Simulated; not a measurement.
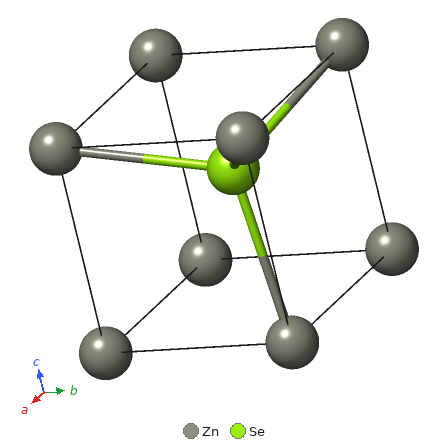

System: substitution (removed Zn, added Se) in ZnSe. The picture shows the cell.

Structure:
```xyz
2
Lattice="0.0000 2.8659 2.8659 2.8659 0.0000 2.8659 2.8659 2.8659 0.0000" Properties=species:S:1:pos:R:3 pbc="T T T"
Zn    0.0000    0.0000    0.0000
Se    4.2988    4.2988    4.2988
```

Computed with an electronic-structure code: charge states of a point defect in a periodic supercell, each relaxed, energies over the elements' standard states with the Fermi level at the host's valence band top, point-charge and potential alignment terms added, no band filling term, levels over that top; plane waves with PAW datasets; energies extrapolated to zero smearing. Level: PBE, allowed.

```
                   setting                                         value
   host atoms in supercell                                            32
               wave cutoff                                        420 eV
                    k mesh                                         2×2×2
               occupations                                      Gaussian
            smearing width                                       0.01 eV
                   k shift                  (0.5, 0.5, 0.5) (mesh steps)
        start displacement                                        0.05 Å
               defect kind                                  substitution
           removed element                                            Zn
             added element                                            Se
              defect place  (0, 0, 0) (fraction of the host cell vector)
                  host gap                                      1.155 eV
static dielectric xx yy zz                         (10.79, 10.79, 10.79)
```

Describe the result: the formation energy of each charge state against the Fermi level.

The stable charge changes at 0.24 eV (+1/0) above the valence band top. The lowest state is +1 at the valence band top, 0 at mid-gap and 0 at the conduction band bottom, 1.16 eV higher. With the Fermi level at mid-gap the formation energy is 3.0 eV against the elements' standard states.

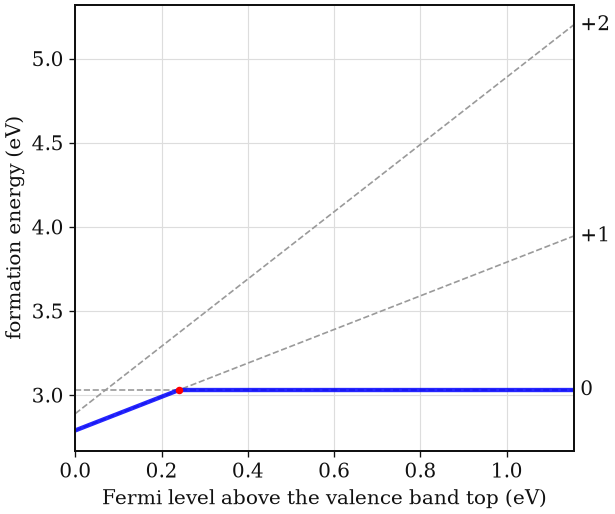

The thick line follows the lowest charge state; the axis spans the host's computed gap.

Note: a crossing between the sampled k points may be missed; charged cell in a neutralising background; coarse k mesh; potential alignment in doubt; random start near the defect, other minima possible; small supercell.

Wall times with 32 atoms in the input: PBE single point, 12 s on 4 threads of Intel Xeon Platinum 8488C (Sapphire Rapids); PBE relaxation (3 runs), 2.9 to 8 min each on 4 threads of Arm Neoverse V2. Launch command: `dft run input.yaml --threads 4 --pin off --max-ram 10240MiB --backend cpu --events-out ev --progress --plain --runs-dir out`. Each time covers all that its run computed. The machines were shared, so the times are rough. The program was a development build.
